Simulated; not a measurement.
**CaGe₂: single-point calculation**

- system: CaGe₂ (3 atoms in the cell)
- method: DFT PBE, scalar-relativistic, plane waves, PAW; levels and slopes on a dense k mesh at the converged density, no spin polarisation

The structure derives from a Materials Project entry. Figures and captions count atoms from 1; the log counts them from 0 in places.

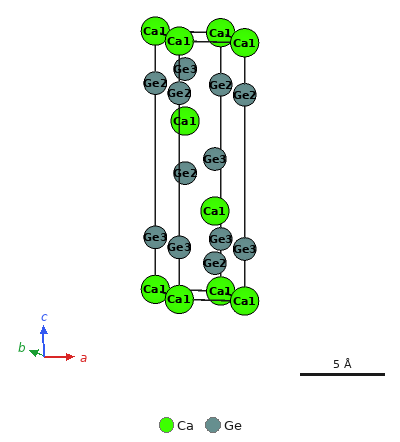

Figure 1. The input geometry (spheres-only view of the cell 3 times as large as that of the calculation, set on its symmetry axes, seen slightly off an axis; atoms are numbered from 1 in the order of the input).

### Input
```yaml
crystal:
  lattice:
    - [1.98768628, 1.14759121, 5.24761059]
    - [-1.98768628, 1.14759121, 5.24761059]
    - [0.0, -2.29518241, 5.24761059]
  atoms:
    - { symbol: Ca, position: [0.0, 0.0, 0.0] }
    - { symbol: Ge, position: [0.798524, 0.798524, 0.798524] }
    - { symbol: Ge, position: [0.201476, 0.201476, 0.201476] }
basis:
  ecutwfc: 420
kpoints:
  mp_grid: { grid: [12, 12, 12] }
hamiltonian:
  xc: pbe
scf:
  occupations: { method: gaussian, width: 0.05 }
output:
  forces: true
  eigenvalues: true
  eigenstates:
    nscf_kmesh: { grid: [18, 18, 18] }
    top_band: c6
    de_dk: true
    localisation: true
  stress: true
checkpoint:
  write: ck
  compress: false
  write_wavefunctions: false
  write_every: 100000
```

Launch command:
```bash
dft run input.yaml --threads 1 --pin off --max-ram 3072MiB --backend cpu --events-out ev --progress --plain --runs-dir out
```

### Output
```
basis.fft_grid_basis auto: the FFT boxes are laid along the combinations [[1, 0, -1], [0, 1, -1], [0, 0, 1]] of the cell's own vectors, 3.975, 3.975 and 5.728 Å long. The dense box has 27×27×40 points. Along the cell's own vectors, as sized, it would have 40×40×40, 2.19 times as many. Of the 12 symmetry operations that the crystal satisfies within crystal.symmetry.tolerance (time reversal apart; of a slab, those that keep its plane) the dense box along the cell's own vectors carries 12, and the one as laid loses 8 of those. basis.fft_grid_basis: typed keeps the cell's own vectors: state it where this run's energies or levels are differenced outside the engine with another run's, or held beside a run that keeps those vectors.
Engine: dft, x86_64-unknown-linux-gnu
Pseudopotentials: kind: paw
Pseudopotential: Ca, paw, valence charge 10, recommended cutoff 420 eV (normal), Ca.paw
Pseudopotential: Ge, paw, valence charge 14, recommended cutoff 420 eV (normal), Ge.paw
Functional definition: PBE
  parameter kappa = 0.804
  parameter beta = 0.06672455060314922
  exchange = pbe_x(kappa = kappa, mu = beta*pi^2/3)
  correlation = pbe_c(beta = beta)
Crystal: 3 atoms, lattice volume = 71.820 Å³
Basis set: ecut = 420 eV, 1433 PW (Γ), FFT grids on a1−a3, a2−a3, a3, exchange–correlation on 54×54×80 points (8 copies of the dense FFT grid, shifted against one another)
Bands: 23, of which v1, the nominal top of the filled ones, is band 19 counted from 1 (18 counted from 0)
Symmetry: 12 space group operations
Space group: R-3m (ITA 166), of the structure as read, at distance tolerance 4.2e-5 Å
k-points: 189 of 1728
Non-local potential: Ca, projectors of the file, l = 0: 3, l = 1: 2, l = 2: 2
Non-local potential: Ge, projectors of the file, l = 0: 2, l = 1: 2, l = 2: 3, l = 3: 1
PAW form: soft (Blöchl's): semilocal exchange-correlation on the pseudo side does not see the compensation charge
PAW one-centre angular grid: Ca, 110 points (default); XC on 64 Gauss nodes
PAW one-centre angular grid: Ge, 590 points (default); XC on 64 Gauss nodes
Initial density: superposition of atomic densities (neutral atoms: chi_scale 0, normalization atom), corrected by the library's trained network
Initial wavefunctions: pseudopotential atomic-orbital guess
Functional: x = pbe(κ = 0.804, μ = 0.2195149727645171), c = pbe(β = 0.06672455060314922)
SCF iter   1: F=—  HF=-10408.292200 eV  |F-HF|=—  |Δ(HF+E_count)|=         —  Δρ=1.36e-3  dr2=2.40e-3  ethr=1.77e-3  ⟨swp⟩=7.1  Hψ=21512  notcnv=0
preconditioner: auto → Kerker (q_TF=auto, 2.454 Å⁻¹)  [metal: Δε(μ)=0.019 eV  Ē_g=20.898 eV  σ=0.050 eV  W_gap=0.21  n_scr=22 (ndim 8)  ℏωp=26.3 eV  f_vac=0.000  D(μ)=0.56/eV (n_scr^D=0)]
SCF iter   2: F=—  HF=-10408.292493 eV  |F-HF|=—  |Δ(HF+E_count)|=   2.93e-4  Δρ=8.80e-4  dr2=8.14e-4  ethr=6.32e-6  ⟨swp⟩=2.0  Hψ=6691  notcnv=0
SCF iter   3: F=—  HF=-10408.292605 eV  |F-HF|=—  |Δ(HF+E_count)|=   1.12e-4  Δρ=3.11e-4  dr2=2.28e-4  ethr=2.14e-6  ⟨swp⟩=2.9  Hψ=7945  notcnv=0
SCF iter   4: F=—  HF=-10408.292582 eV  |F-HF|=—  |Δ(HF+E_count)|=   2.31e-5  Δρ=1.57e-4  dr2=6.14e-5  ethr=6.00e-7  ⟨swp⟩=2.0  Hψ=7724  notcnv=0
SCF iter   5: F=—  HF=-10408.292593 eV  |F-HF|=—  |Δ(HF+E_count)|=   1.15e-5  Δρ=1.09e-4  dr2=2.50e-5  ethr=1.62e-7  ⟨swp⟩=2.8  Hψ=7525  notcnv=0
SCF iter   6: F=—  HF=-10408.292588 eV  |F-HF|=—  |Δ(HF+E_count)|=   5.00e-6  Δρ=2.79e-5  dr2=2.10e-6  ethr=6.57e-8  ⟨swp⟩=2.0  Hψ=5103  notcnv=0
SCF iter   7: F=—  HF=-10408.292587 eV  |F-HF|=—  |Δ(HF+E_count)|=   1.03e-6  Δρ=1.02e-5  dr2=3.14e-7  ethr=5.53e-9  ⟨swp⟩=2.0  Hψ=5038  notcnv=0
SCF iter   8: F=—  HF=-10408.292587 eV  |F-HF|=—  |Δ(HF+E_count)|=   7.59e-8  Δρ=3.33e-6  dr2=2.26e-8  ethr=8.26e-10  ⟨swp⟩=2.0  Hψ=5131  notcnv=0
SCF iter   9: F=—  HF=-10408.292587 eV  |F-HF|=—  |Δ(HF+E_count)|=  9.24e-10  Δρ=6.43e-7  dr2=3.78e-10  ethr=5.96e-11  ⟨swp⟩=2.0  Hψ=5512  notcnv=0
SCF iter  10: F=—  HF=-10408.292587 eV  |F-HF|=—  |Δ(HF+E_count)|=  4.98e-10  Δρ=1.71e-7  dr2=2.19e-11  ethr=1.00e-12  ⟨swp⟩=2.0  Hψ=5780  notcnv=0
SCF iter  11: F=-10408.292587 eV  HF=-10408.292587 eV  |F-HF|=0.00e0  |Δ(HF+E_count)|=  3.64e-11  Δρ=4.37e-8  dr2=1.59e-12  ethr=1.00e-12  ⟨swp⟩=5.1  Hψ=16916  notcnv=0
SCF 1 converged in 11 iterations: F = -10408.292587 eV  dr2 = 1.59e-12
  greatest PAW one-centre occupation: 0.998 electrons in one spin orbital (limit 2), on the Ge atom at site 2 (counted from 0), in its partial waves of l = 2
```

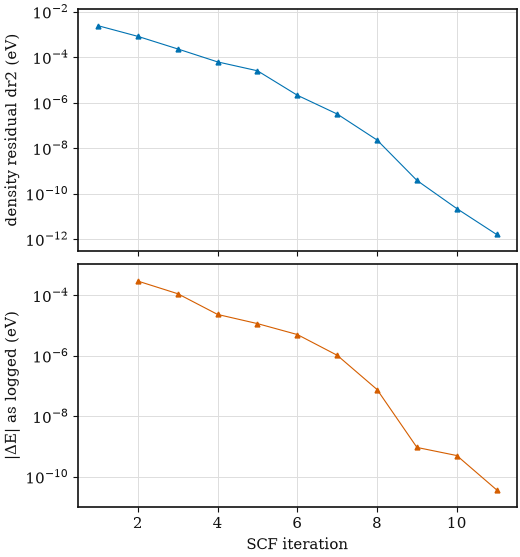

Figure 2. Convergence of the self-consistent field: density residual dr2 and size of the energy change against the SCF iteration. The residual falls at every step.

```
NSCF: frozen V_eff on 580 k-points
SCF converged after 11 iterations
Free energy (F): -10408.292587 eV
Harris-Foulkes:  -10408.292587 eV  (|F-HF|=0.00e0)
Internal energy: -10408.291878 eV  (E = F + TS)
E sigma→0 (E₀):  -10408.292233 eV
Entropy (-TS):   -0.000709 eV (-0.236 meV/atom)
Fermi energy:    8.793876 eV
--- Per-component energies (eV) ---
  E_band       = -420.793231
  E_kinetic    = 501.846755
  E_local      = -5797.750099  (includes V_loc(G=0)·N_el)
  E_nonlocal   = 899.272318
  E_hartree    = 2482.850353
  E_xc         = -289.204936
  E_vxc        = -301.502775  (∫ρ·V_xc dr)
  E_paw        = -4896.901003  (= ΣΔE_a)
  E_vpaw       = -688.360837  (= ΣTr[D̂ρ^β])
  E_aug_tail   = 0.000639  (compensation charges beyond the density's cutoff)
  E_ewald      = -3308.405905
  E_smearing   = -0.000709  (= −TS)
  E_closure    = -0.000000  (closes the sum)
  Σ components = -10408.292587   (vs F -10408.292587, Δ=0.00e0)
--- Forces (eV/Å), atoms counted from 1 ---
  atom   1  Ca     0.00000000     0.00000000    -0.00000000
  atom   2  Ge     0.00000000    -0.00000000    -0.18768503
  atom   3  Ge     0.00000000     0.00000000     0.18768503
  max |Σ_I F_I| component: 9.25e-18 eV/Å
--- Stress (GPa, compression-positive) ---
        1.338237       0.000000       0.000000
       -0.000000       1.338237      -0.000000
        0.000000      -0.000000       1.159964
  P = ⅓ Tr σ = 1.2788 GPa (12.788 kbar)
--- Band table (eV; the first three rows and the last of 189) ---
  k-point 0: bands = ["-32.5695", "-15.8154", "-15.8154", "-15.7532", "-15.7532", "-15.6797", "-15.6226", "-15.6118", "-15.6118", "-15.5640", "-15.5640", "-13.6076", "-13.5678", "-13.5678", "-2.9437", "3.7146", "6.2790", "7.9153", "7.9153", "9.8183", "11.5768", "11.5768", "11.9997"]
  k-point 1: bands = ["-32.5689", "-15.8160", "-15.8136", "-15.7512", "-15.7497", "-15.6795", "-15.6260", "-15.6140", "-15.6121", "-15.5647", "-15.5640", "-13.6061", "-13.5751", "-13.5694", "-2.8612", "3.6500", "6.3828", "7.3454", "7.7829", "10.2618", "11.2954", "11.3782", "11.9388"]
  k-point 2: bands = ["-32.5675", "-15.8172", "-15.8081", "-15.7461", "-15.7400", "-15.6786", "-15.6362", "-15.6203", "-15.6117", "-15.5673", "-15.5640", "-13.6020", "-13.5948", "-13.5736", "-2.6171", "3.4190", "6.4045", "6.7327", "7.4596", "10.3109", "10.7693", "11.3438", "12.3093"]
  k-point 188: bands = ["-32.5693", "-15.8152", "-15.8152", "-15.7511", "-15.7511", "-15.6783", "-15.6235", "-15.6133", "-15.6133", "-15.5640", "-15.5640", "-13.6220", "-13.5694", "-13.5694", "-2.6530", "2.3148", "8.4033", "8.4033", "8.9597", "10.1162", "10.2644", "10.2644", "10.3081"]
--- Fermi surface from the table of eigenstates, both spin states counted (twice the sheets' area in a run without spin) ---
  How far the three rows differ hints at the mesh's error and does not bound it.
  reading                E - E_F (eV)   area (Å⁻²)  resistivity times mean free path along x, y, z (Ω·m²), under one mean free path over the surface
  by tetrahedra                0.0014        5.372  6.7510e-15  6.7510e-15  4.3300e-15
  by the states' slopes       -0.0239        5.667  6.1680e-15  6.1680e-15  4.3129e-15
  on every second point        0.0399        5.110  7.3560e-15  7.3560e-15  4.3569e-15
```

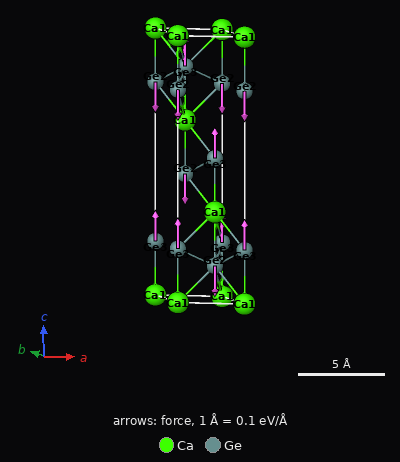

Figure 3. Forces on the atoms as pink arrows (ball-and-stick view of the cell 3 times as large as that of the calculation, set on its symmetry axes, seen slightly off an axis; atoms are numbered from 1 in the order of the input). The largest act on Ge2, Ge3 (0.19 eV/Å). The geometry is not a stationary point of this energy.

### Results in brief

| quantity | value |
| --- | --- |
| outcome | converged |
| space group (tolerance 0.01 Å) | R-3m (166) |
| electrons treated | 38 |
| free energy | −10408.2926 eV |
| Fermi energy | 8.794 eV |
| pressure | 1.28 GPa |
| largest force (length of the vector) | 0.188 eV/Å |
| hardware | 1 thread of Intel Xeon (Granite Rapids), 128 GiB of memory available, shared host |
| wall time | 28 s |
| peak memory | 0.76 GiB |
